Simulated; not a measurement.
**Single-point calculation of In15Ga16MoP32 (part 2 of 2)**

The same run, continued: In15Ga16MoP32 (defect cell, 64 atoms in the cell); DFT PBE, scalar-relativistic, plane waves, PAW, spin-polarised; cutoff 420 eV, 2×1×1 k-mesh, Gaussian smearing of 0.05 eV, collinear spins. The structure derives from a Materials Project entry.

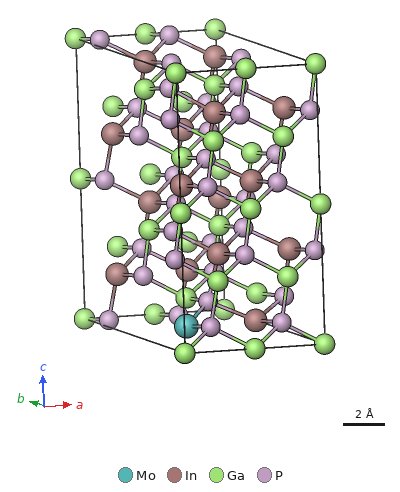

The structure (ball-and-stick view of the cell of the calculation, seen slightly off an axis). An atom can appear more than once, as a periodic image.

Output, continued
```
--- Forces (eV/Å), atoms counted from 1 ---
  atom   1  Mo    -0.00343604    -0.00703381     0.01268461
  atom   2  In     0.00109950    -0.00114901    -0.00352998
  atom   3  In    -0.00401507    -0.00055787     0.00164095
  atom   4  In    -0.00142718    -0.00026521     0.00231849
  atom   5  In     0.00456157     0.00029839     0.00536738
  atom   6  In    -0.00109154     0.00249721    -0.00409407
  atom   7  In    -0.00073164     0.00039905    -0.00108271
  atom   8  In     0.00122997     0.00291263    -0.00091978
  atom   9  In     0.00101524    -0.00006854     0.00250599
  atom  10  In    -0.00021056     0.00081796    -0.00057076
  atom  11  In     0.00491303     0.00483898    -0.00088445
  atom  12  In    -0.00113548    -0.00160345    -0.00121109
  atom  13  In    -0.00225109     0.00553117     0.00018091
  atom  14  In     0.00032194     0.00121702    -0.00109138
  atom  15  In     0.00170870    -0.00298228    -0.00364049
  atom  16  In     0.00000489     0.00099716    -0.00155105
  atom  17  Ga     0.00037780    -0.00298918    -0.00061347
  atom  18  Ga    -0.00079057    -0.00014433    -0.00403699
  atom  19  Ga     0.00091293    -0.00766254    -0.00330981
  atom  20  Ga    -0.00220088    -0.00215030     0.00094246
  atom  21  Ga    -0.00077605     0.00189357    -0.00106093
  atom  22  Ga     0.00263645    -0.00154590    -0.00251989
  atom  23  Ga    -0.00073818    -0.00233562     0.00020396
  atom  24  Ga     0.00121221     0.00208580     0.00091092
  atom  25  Ga     0.00049974    -0.00379773    -0.00011410
  atom  26  Ga    -0.00178115     0.00140662     0.00302534
  atom  27  Ga    -0.00068853     0.00070908     0.00189054
  atom  28  Ga    -0.00295252    -0.00337252     0.00132363
  atom  29  Ga     0.00036008    -0.00003449    -0.00325757
  atom  30  Ga     0.00254482    -0.00159092     0.00439217
  atom  31  Ga     0.00073137     0.00266999    -0.01273194
  atom  32  Ga    -0.00224162    -0.00496084     0.00355335
  atom  33  P      0.00122437    -0.00043695     0.00206639
  atom  34  P     -0.00120613     0.00092910     0.00421926
  atom  35  P      0.00120839     0.00167054    -0.00056089
  atom  36  P      0.00238511     0.00355165    -0.00685983
  atom  37  P      0.00010274    -0.00058797    -0.00070585
  atom  38  P      0.00097505    -0.00053438    -0.00437316
  atom  39  P     -0.00004327     0.00010270     0.00129955
  atom  40  P      0.00100303    -0.00122051     0.00043891
  atom  41  P      0.00032153     0.00155869    -0.00044089
  atom  42  P     -0.00080520    -0.00256464    -0.00227440
  atom  43  P      0.00112115    -0.00006646     0.00074576
  atom  44  P     -0.00031900    -0.00179563    -0.00010901
  atom  45  P     -0.00133559     0.00166025     0.00246275
  atom  46  P     -0.00054633    -0.00096120    -0.00059798
  atom  47  P     -0.00008573     0.00173600     0.00812129
  atom  48  P     -0.00365762     0.00341982    -0.00114847
  atom  49  P      0.00217271     0.00544339    -0.00232505
  atom  50  P     -0.00212902     0.00300252    -0.00013995
  atom  51  P      0.00441201    -0.00145341    -0.00129306
  atom  52  P      0.00021294    -0.00155010     0.00171735
  atom  53  P     -0.00425257     0.00163609    -0.00421463
  atom  54  P      0.00004110    -0.00163488     0.00489709
  atom  55  P      0.00090752    -0.00207276    -0.00302223
  atom  56  P      0.00008539    -0.00055323    -0.00145686
  atom  57  P     -0.00066067     0.00404683    -0.00259021
  atom  58  P      0.00001912    -0.00157425    -0.00153731
  atom  59  P      0.00164557    -0.00172667     0.00124228
  atom  60  P      0.00094228     0.00392097     0.00134045
  atom  61  P     -0.00131662    -0.00143462     0.00109189
  atom  62  P     -0.00067691     0.00183043    -0.00120248
  atom  63  P     -0.00104419     0.00004371     0.00584622
  atom  64  P      0.00163704     0.00158072     0.00466155
  max |Σ_I F_I| component: 1.88e-5 eV/Å
--- Band table (eV) ---
  k-point 0 ↑: bands = ["-54.0417", "-28.3013", "-28.2842", "-28.1031", "-8.0124", "-8.0088", "-8.0074", "-8.0053", "-8.0001", "-7.9960", ... 102 levels left out ..., "-7.4771", "-7.4725", "-7.4712", "-7.4677", "-7.4591", "-7.4554", "-7.4537", "-7.4525", "-7.4505", "-7.4479", "-7.4450", "-7.4424", "-7.4403", "-7.4394", "-7.4364", "-7.4351", "-7.4338", "-7.4329", "-7.4286", "-7.4256", "-7.4226", "-7.4202", "-7.4197", "-7.4148", "-7.4086", "-7.4062", "-7.3971", "-7.3815", "-7.3775",
      "-7.3743", "-7.3699", "-7.3690", "-7.3675", "-7.3637", "-7.3635", "-7.3605", "-7.3580", "-7.3568", "-7.3469", "-7.3428", "-7.3366", "-7.3343", "-7.3335", "-7.3299", "-7.3186", "-7.3151", "-7.3116", "-5.0945", "-4.5662", "-4.4981", "-4.4753", "-4.2367", "-4.0425", "-4.0365", "-3.6925", "-3.6547", "-3.4928", "-3.4703", "-3.3872", "-3.3547", "-3.3448", "-3.3136", "-3.3014", "-3.2945", "-3.2883", "-3.2557", "-3.1962", "-2.9871", "-2.9316",
      "-2.9180", "-2.8825", "-2.8584", "-2.8214", "-2.7899", "-2.7530", "-2.7508", "-2.6396", "-2.6097", "-2.6065", "0.3140", "0.4790", "0.4937", "0.5153", "0.5280", "0.6113", "0.6167", "0.6420", "0.6836", "0.7035", "0.7130", "0.7850", "0.8138", "0.9192", "1.0978", "1.1174", "1.1231", "1.2448", "1.3758", "1.3847", "1.5920", "1.6455", "1.7886", "1.8612", "2.1612", "2.5264", "2.6928", "2.9397", "3.0553", "3.1340",
      "3.2305", "3.3613", "3.3763", "3.4469", "3.4733", "3.5116", "3.6297", "3.6466", "3.7421", "3.7983", "3.8001", "3.8305", "3.8469", "3.8661", "3.8902", "3.8948", "3.9803", "4.0119", "4.0157", "4.0609", "4.0939", "4.1784", "4.2089", "4.2461", "4.3057", "4.3503", "4.3767", "4.4133", "4.4230", "4.5124", "4.5760", "4.6236", "4.6561", "4.6978", "4.7493", "4.7929", "4.8280", "4.8640", "4.8772", "4.9093",
      "4.9512", "4.9750", "4.9873", "5.0399", "5.2145", "5.2346", "5.2874", "5.3887", "5.4427", "5.4519", "5.4701", "5.5133", "5.5587", "5.6326", "5.6804", "5.7263", "5.7417", "5.8012", "5.8725", "5.9393", "5.9601", "6.0030", "6.1452", "6.3423", "6.5365", "6.5808", "6.6580", "6.7792", "7.1666", "7.6527", "7.8289", "7.9799", "8.1165", "8.3177", "8.3553", "8.4371", "8.4489", "8.4874", "8.5170", "8.5748",
      "8.6363", "8.6671", "8.6975", "8.7708", "8.8149", "8.8412", "9.0478", "9.0750", "9.1093", "9.1362", "9.1690"]
  k-point 1 ↑: bands = ["-54.0417", "-28.3013", "-28.2842", "-28.1031", "-8.0101", "-8.0054", "-8.0027", "-8.0002", "-7.9995", "-7.9948", ... 102 levels left out ..., "-7.4772", "-7.4700", "-7.4665", "-7.4624", "-7.4619", "-7.4601", "-7.4589", "-7.4517", "-7.4509", "-7.4460", "-7.4455", "-7.4431", "-7.4395", "-7.4381", "-7.4376", "-7.4356", "-7.4341", "-7.4337", "-7.4317", "-7.4313", "-7.4278", "-7.4266", "-7.4236", "-7.4197", "-7.4161", "-7.4104", "-7.4032", "-7.3778", "-7.3759",
      "-7.3734", "-7.3716", "-7.3691", "-7.3681", "-7.3653", "-7.3599", "-7.3594", "-7.3580", "-7.3550", "-7.3533", "-7.3424", "-7.3419", "-7.3393", "-7.3376", "-7.3296", "-7.3282", "-7.3251", "-7.3239", "-4.6297", "-4.6182", "-4.2014", "-4.2002", "-4.0896", "-4.0804", "-4.0539", "-4.0422", "-3.7813", "-3.7785", "-3.7665", "-3.7400", "-3.6750", "-3.6683", "-3.3692", "-3.3407", "-3.2277", "-3.2056", "-3.0611", "-3.0381", "-3.0223", "-3.0211",
      "-2.9918", "-2.9762", "-2.8185", "-2.7901", "-2.7708", "-2.7492", "-2.7000", "-2.6942", "-2.6818", "-2.6793", "0.4748", "0.4904", "0.5525", "0.5722", "0.7195", "0.7212", "0.7935", "0.7938", "0.8227", "0.8725", "1.1718", "1.1738", "1.1940", "1.2390", "1.2617", "1.2652", "1.3014", "1.4536", "1.8381", "1.9065", "1.9593", "2.0095", "2.0983", "2.2926", "2.3956", "2.4580", "2.5416", "2.7373", "2.8004", "3.0884",
      "3.1326", "3.1977", "3.2139", "3.2423", "3.2547", "3.2738", "3.3365", "3.3975", "3.4613", "3.4873", "3.5651", "3.5861", "3.6333", "3.6657", "3.7909", "3.9171", "3.9761", "4.0355", "4.0940", "4.1420", "4.1808", "4.2245", "4.2385", "4.2425", "4.2530", "4.2784", "4.3062", "4.3140", "4.3219", "4.3435", "4.3726", "4.4083", "4.4257", "4.4695", "4.5071", "4.6107", "4.6615", "4.7058", "4.7264", "4.7569",
      "4.8082", "4.8172", "4.8313", "4.8385", "4.8662", "4.9069", "4.9903", "5.0230", "5.0322", "5.0728", "5.0882", "5.2448", "5.2646", "5.2835", "5.3009", "5.3725", "5.4235", "5.5352", "5.6081", "5.6185", "5.6446", "5.7061", "5.7818", "5.9061", "6.0607", "6.1980", "6.7444", "6.9864", "7.6545", "7.8512", "8.1014", "8.8886", "8.9354", "8.9466", "8.9607", "8.9810", "9.0300", "9.1909", "9.2173", "9.2977",
      "9.3188", "9.3245", "9.3335", "9.3868", "9.3995", "9.4452", "9.4710", "9.5073", "9.5431", "9.5578", "9.6417"]
  k-point 0 ↓: bands = ["-53.3956", "-27.5347", "-27.5209", "-27.4862", "-8.0080", "-8.0050", "-8.0045", "-8.0005", "-7.9966", "-7.9943", ... 102 levels left out ..., "-7.4749", "-7.4714", "-7.4697", "-7.4673", "-7.4550", "-7.4529", "-7.4519", "-7.4499", "-7.4489", "-7.4474", "-7.4445", "-7.4419", "-7.4398", "-7.4357", "-7.4345", "-7.4329", "-7.4328", "-7.4302", "-7.4254", "-7.4248", "-7.4223", "-7.4194", "-7.4157", "-7.4108", "-7.4066", "-7.4024", "-7.3935", "-7.3807", "-7.3769",
      "-7.3737", "-7.3694", "-7.3680", "-7.3668", "-7.3634", "-7.3632", "-7.3602", "-7.3578", "-7.3532", "-7.3463", "-7.3426", "-7.3361", "-7.3339", "-7.3331", "-7.3297", "-7.3184", "-7.3149", "-7.3114", "-5.0852", "-4.5582", "-4.4892", "-4.4661", "-4.2257", "-4.0347", "-4.0281", "-3.6823", "-3.6446", "-3.4819", "-3.4619", "-3.3774", "-3.3431", "-3.3353", "-3.3057", "-3.2965", "-3.2891", "-3.2810", "-3.2444", "-3.1887", "-2.9760", "-2.9229",
      "-2.9075", "-2.8728", "-2.8497", "-2.8110", "-2.7797", "-2.7483", "-2.7460", "-2.6328", "-2.6033", "-2.5993", "0.3255", "0.4903", "0.5049", "0.5242", "0.5409", "0.6240", "0.6249", "0.6529", "0.6928", "0.7154", "0.7240", "0.7961", "0.8263", "0.9334", "1.1178", "1.1199", "1.1263", "1.2638", "1.3885", "1.3994", "1.5994", "1.6578", "1.8047", "1.8720", "2.1900", "2.5592", "2.7158", "2.9599", "3.0791", "3.1436",
      "3.2948", "3.3787", "3.3962", "3.4687", "3.4933", "3.5574", "3.6556", "3.7003", "3.7664", "3.8130", "3.8208", "3.8447", "3.8604", "3.8941", "3.9095", "3.9122", "3.9998", "4.0325", "4.0389", "4.1029", "4.1291", "4.2088", "4.2401", "4.2700", "4.3202", "4.3596", "4.3911", "4.4540", "4.4817", "4.5404", "4.6210", "4.6413", "4.6882", "4.7177", "4.8073", "4.8181", "4.8497", "4.8735", "4.8952", "4.9254",
      "4.9640", "5.0016", "5.0181", "5.0702", "5.2425", "5.3138", "5.3226", "5.4383", "5.4495", "5.4572", "5.4903", "5.5264", "5.5777", "5.6532", "5.7203", "5.7342", "5.7573", "5.8419", "5.9156", "5.9433", "5.9701", "6.0255", "6.1779", "6.3610", "6.5455", "6.5897", "7.1100", "7.2096", "7.4311", "7.7416", "7.8595", "8.0171", "8.2525", "8.3715", "8.3888", "8.4516", "8.4638", "8.5055", "8.5527", "8.5903",
      "8.6830", "8.7050", "8.7341", "8.8023", "8.8642", "8.8810", "9.0720", "9.0845", "9.1179", "9.1564", "9.1884"]
  k-point 1 ↓: bands = ["-53.3956", "-27.5347", "-27.5209", "-27.4862", "-8.0051", "-8.0010", "-7.9987", "-7.9970", "-7.9966", "-7.9932", ... 102 levels left out ..., "-7.4766", "-7.4683", "-7.4658", "-7.4619", "-7.4596", "-7.4584", "-7.4561", "-7.4511", "-7.4505", "-7.4454", "-7.4428", "-7.4407", "-7.4377", "-7.4372", "-7.4352", "-7.4345", "-7.4334", "-7.4314", "-7.4301", "-7.4282", "-7.4264", "-7.4237", "-7.4196", "-7.4164", "-7.4119", "-7.4078", "-7.4005", "-7.3770", "-7.3753",
      "-7.3727", "-7.3704", "-7.3685", "-7.3677", "-7.3656", "-7.3589", "-7.3575", "-7.3560", "-7.3546", "-7.3531", "-7.3419", "-7.3416", "-7.3390", "-7.3373", "-7.3293", "-7.3279", "-7.3250", "-7.3237", "-4.6214", "-4.6084", "-4.1933", "-4.1922", "-4.0807", "-4.0719", "-4.0453", "-4.0320", "-3.7737", "-3.7707", "-3.7570", "-3.7269", "-3.6676", "-3.6602", "-3.3588", "-3.3301", "-3.2173", "-3.1958", "-3.0513", "-3.0294", "-3.0129", "-3.0128",
      "-2.9864", "-2.9669", "-2.8077", "-2.7782", "-2.7627", "-2.7420", "-2.6936", "-2.6881", "-2.6777", "-2.6723", "0.4867", "0.5025", "0.5629", "0.5828", "0.7284", "0.7316", "0.7991", "0.8020", "0.8371", "0.8890", "1.1811", "1.1833", "1.2007", "1.2513", "1.2742", "1.2768", "1.3137", "1.4742", "1.8561", "1.9264", "1.9786", "2.0278", "2.1101", "2.3061", "2.4138", "2.4794", "2.5559", "2.7542", "2.8200", "3.1516",
      "3.1670", "3.2234", "3.2335", "3.2573", "3.2720", "3.2865", "3.3536", "3.4246", "3.4889", "3.5108", "3.5752", "3.5972", "3.6583", "3.6948", "3.8588", "3.9772", "4.0100", "4.0926", "4.1117", "4.1731", "4.1978", "4.2430", "4.2518", "4.2587", "4.2675", "4.2872", "4.3208", "4.3280", "4.3405", "4.3550", "4.3876", "4.4292", "4.4427", "4.4937", "4.5553", "4.6519", "4.6872", "4.7298", "4.7496", "4.7726",
      "4.8314", "4.8389", "4.8461", "4.8631", "4.8864", "4.9241", "5.0174", "5.0485", "5.0504", "5.0942", "5.1057", "5.2695", "5.2829", "5.3146", "5.3219", "5.3843", "5.4397", "5.5598", "5.6204", "5.6555", "5.6633", "5.7250", "5.8029", "5.9339", "6.0811", "6.2596", "7.4407", "7.5842", "7.8822", "8.0630", "8.2999", "8.8980", "8.9466", "8.9575", "8.9810", "8.9990", "9.0469", "9.2011", "9.2298", "9.3070",
      "9.3290", "9.3364", "9.3433", "9.3987", "9.4141", "9.4552", "9.4809", "9.5269", "9.5604", "9.5814", "9.6580"]
--- Löwdin populations: 64 sites ---
  site symbol       q [e]    m [muB]
     0     Mo     13.6790     1.2136
     1     In     12.7695     0.0121
     2     In     12.7212     0.0280
     3     In     12.7033     0.0026
     4     In     12.7215     0.0281
     5     In     12.7056     0.0031
     6     In     12.7021     0.0050
     7     In     12.7039     0.0006
     8     In     12.7051     0.0021
     9     In     12.7031     0.0005
    10     In     12.7214     0.0321
    11     In     12.7023     0.0022
    12     In     12.7206     0.0292
    13     In     12.7028     0.0007
    14     In     12.7041     0.0028
    15     In     12.7028     0.0048
    16     Ga     12.9412     0.0260
    17     Ga     12.9381     0.0276
    18     Ga     12.9412     0.0232
    19     Ga     12.9453     0.0251
    20     Ga     12.9223     0.0056
    21     Ga     12.9414     0.0262
    22     Ga     12.9213     0.0050
    23     Ga     12.9268     0.0092
    24     Ga     12.9217     0.0055
    25     Ga     12.9230     0.0049
    26     Ga     12.9207     0.0054
    27     Ga     12.9256     0.0072
    28     Ga     12.9211     0.0049
    29     Ga     12.9251     0.0068
    30     Ga     12.9442     0.0288
    31     Ga     12.9230     0.0036
    32      P      5.1937     0.0048
    33      P      5.1950     0.0090
    34      P      5.1940     0.0020
    35      P      5.1086    -0.0160
    36      P      5.1994     0.0016
    37      P      5.1085    -0.0149
    38      P      5.2005     0.0012
    39      P      5.1856     0.0200
    40      P      5.1984     0.0002
    41      P      5.1990     0.0053
    42      P      5.2007     0.0003
    43      P      5.1923     0.0105
    44      P      5.2002     0.0008
    45      P      5.1911     0.0109
    46      P      5.1248    -0.0143
    47      P      5.1989     0.0212
    48      P      5.0597    -0.0215
    49      P      5.0856     0.0064
    50      P      5.0855     0.0063
    51      P      5.0762     0.0063
    52      P      5.0840     0.0071
    53      P      5.0808     0.0066
    54      P      5.0867     0.0035
    55      P      5.0854     0.0028
    56      P      5.0860     0.0025
    57      P      5.0845     0.0034
    58      P      5.0864     0.0055
    59      P      5.0807     0.0060
    60      P      5.0862     0.0042
    61      P      5.0853     0.0032
    62      P      5.0803     0.0124
    63      P      5.0802     0.0169
  spilling = 0.002679 (of n_electrons = 577.000000)
--- Band densities, each state counted as filled ---
  window                                       electrons  max residual (eV)  cut levels
  e_range: [-0.25, 0.25]             1.000000 + 1.500000             2.3e-6           0
  e_range: [-1.2, 0]                 6.000000 + 4.000000             2.5e-6           0
  e_range: [0, 1.2]                  4.500000 + 6.500000             3.5e-6           0
```

Summary

- outcome: converged
- electrons treated: 577
- free energy: −173650.3957 eV
- Fermi energy: 7.189 eV
- gap on the k-point mesh: none (metallic)
- net moment of the cell: 1.73 μB
- integrated absolute moment: 1.95 μB
- largest force (length of the vector): 0.015 eV/Å
- hardware: 8 threads of AMD EPYC (Zen 3), 32 GiB of memory available, shared host
- wall time: 3.3 min (CPU time 25 min)
- peak memory: 10 GiB

Notes on the run: no lower state was ruled out.
